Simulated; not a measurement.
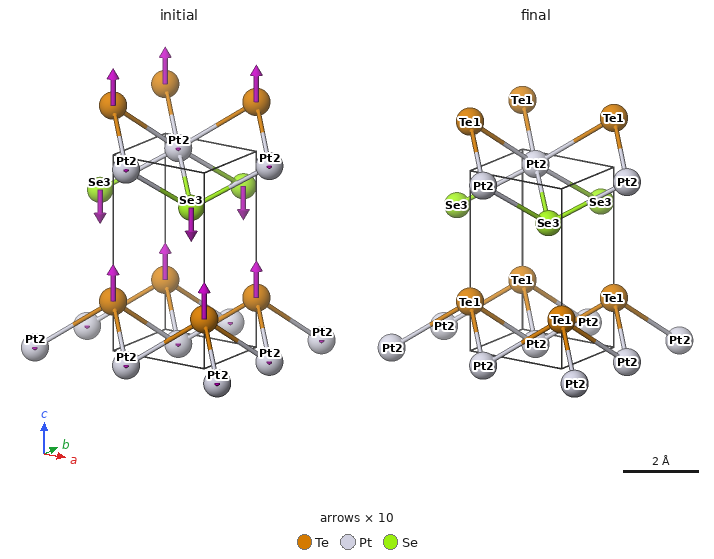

The structure of a crystal of TePtSe (set up in P3m1) before (left) and after (right) a relaxation, at one scale. The purple arrows give the displacements (the part carried along by the change of the cell is left out), magnified 10 times.

Style: ball-and-stick. Shown: the cell of the calculation, slightly off an axis.

The calculation used an electronic-structure code, DFT PBE+D3(BJ), scalar-relativistic, plane waves, PAW.

Input file:
```yaml
crystal:
  lattice:
    - [3.9076674072, 0.0, 0.0]
    - [-1.9538337036, 3.3841392442, 0.0]
    - [0.0, 0.0, 5.34241448]
  atoms:
    - { symbol: Te, position: [0.0, 0.0, 0.25261467] }
    - { symbol: Pt, position: [0.33333333, 0.66666667, 0.99248566] }
    - { symbol: Se, position: [0.66666667, 0.33333333, 0.75489867] }
basis:
  ecutwfc: 420
kpoints:
  mp_grid: { grid: [12, 12, 8] }
hamiltonian:
  xc: pbe
  dispersion: d3bj
scf:
  occupations: { method: gaussian, width: 0.1 }
output:
  forces: true
  stress: true
  eigenvalues: true
relax:
  adjacent_minimum: "off"
  f_tol: 0.005
  max_steps: 80
  cell: { stress_tol: 0.05 }
```

> Summarise the run.

The energy falls by 27.6 meV per atom in 5 geometry steps. The largest force component goes from 0.28 to 0.00059 eV/Å. The pressure goes from −1.37 to 0.00 GPa. Te1 moves most relative to the cell: 0.10 Å along +c. By element the largest moves are Te 0.10 Å, Se 0.09 Å, Pt 0.01 Å. The volume changes by −7.4 %, with a = b 3.908 → 3.923 Å (+0.4 %), c 5.342 → 4.911 Å (−8.1 %). Near-neighbour distances that change, for instance: Te1–Pt2 2.650 → 2.657 Å. The space group stays P3m1 (No. 156). The run took about 3 core-minutes on a shared host.
